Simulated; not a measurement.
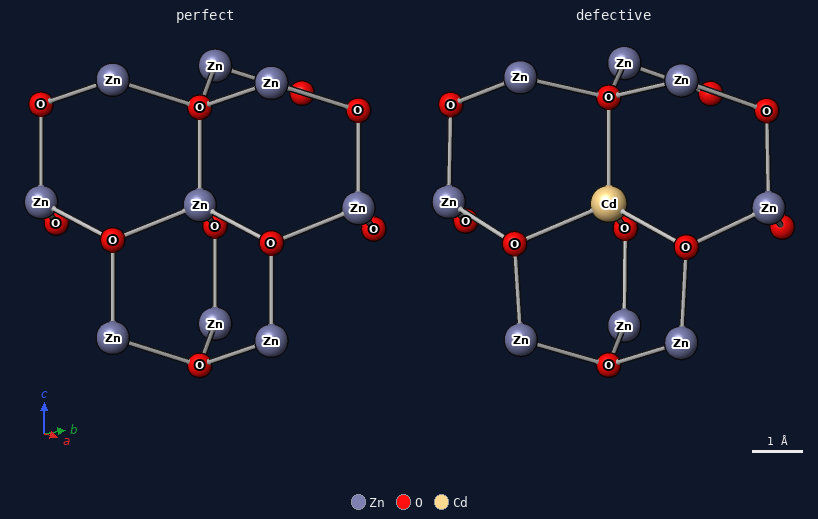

Left: perfect ZnO. Right: the same region with one point defect, after relaxing the atoms in a supercell of 36 sites. Style: ball-and-stick. Shown: the atoms within 4.6 Å of one point, in a slice 5.0 Å thick across the line of sight, slightly off an axis.

These are results of DFT PBE, scalar-relativistic, plane waves, PAW, not measurements. Set-up: plane-wave cutoff 420 eV; k-point mesh 2 × 2 × 2; occupations gaussian; smearing width 0.01 eV; mesh shifted by (0.5, 0.5, 0.5); no spin polarisation. The cell is small and the k-mesh coarse, so the numbers are rough. The axes drawn are those of the host's conventional cell.

Question: What kind of defect was made?

Answer: A zinc atom is replaced by cadmium.

The charge state of the cell is 0.

Question: What does the relaxation do around it?

Answer: In the host the Zn atom has 4 O at 2.00 to 2.01 Å; the Cd atom ends with 4 O at 2.18 to 2.19 Å. Of the host's atoms, an oxygen atom moves furthest from its site, by 0.21 Å.

Wall time of the runs with 36 atoms in the input, where recorded: PBE single point, 4.3 s on 4 threads of Intel Xeon 6975P-C (Granite Rapids); PBE relaxation, 72 s on 4 threads of Arm Neoverse V2. Each time covers all that its run computed. The machines were shared with other jobs. The program was a development build.
